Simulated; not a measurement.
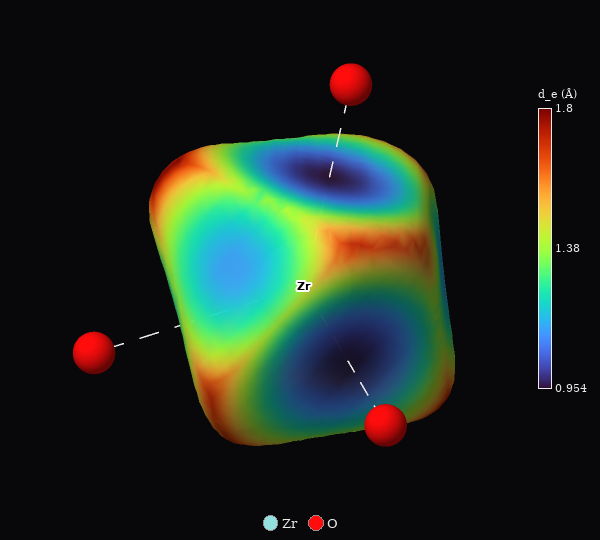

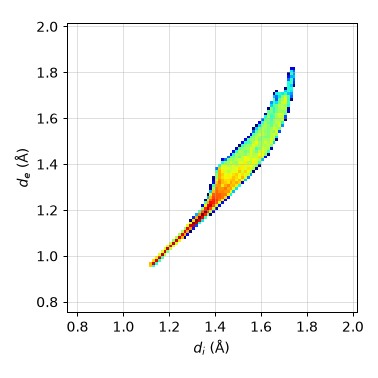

Hirshfeld surface computed for one Zr atom in ZrO2 (P4_2/nmc), coloured by d_e. Dashed lines lead to the closest neighbours outside. The second picture is its fingerprint plot, coloured by area on a logarithmic scale (blue little, red much).

The surface is where the fragment's share of the procrystal density (the sum of the densities of spherically averaged neutral Hartree-Fock atoms) equals one half. d_i and d_e are the distances from the surface to the nearest nucleus inside and outside. From Rb on the atoms have core potentials, so only their outer electrons count.

Source of the atomic positions: the geometry relaxed with DFT PBE, scalar-relativistic, plane waves, PAW; the starting structure was generated, so it need not be a known form of this composition.

```xyz
6
Lattice="3.6205 0.0000 0.0000 0.0000 3.6205 0.0000 0.0000 0.0000 5.2787" Properties=species:S:1:pos:R:3 pbc="T T T"
Zr    1.8102    1.8102    2.6394
Zr    0.0000    0.0000    0.0000
O     0.0000    1.8102    3.6600
O     1.8102    0.0000    4.2581
O     1.8102    0.0000    1.6187
O     0.0000    1.8102    1.0206
```

Q: What is the shortest distance from the fragment to an atom outside it?

A: Zr–O, 2.08 Å.

Q: How is the surface shared among contacts (nearest atom inside ··· nearest atom outside)?

A: Zr···O 100 %. The surface faces 8 neighbours with more than 2 % of its area each: 8 O.

Q: Give the size and shape of the surface.

A: It encloses about 11.7 Å³, has an area of about 27 Å² and a globularity of 0.91 (1 for a sphere).

Q: Where does the fingerprint reach closest to the origin?

A: The smallest d_i + d_e is about 2.1 Å, which belongs to the shortest contact, Zr···O at 2.08 Å; d_e runs from 0.95 to 1.80 Å.

Timing: the PBE cell relaxation behind this (6 atoms in its input) took 17 s of wall time on one thread of Arm Neoverse V2, with a peak memory of 0.35 GiB. The command was `dft run input.yaml --threads 1 --pin off --max-ram 2560MiB --backend cpu --events-out ev --progress --plain --runs-dir out`. The host was shared, and the program was a development build.
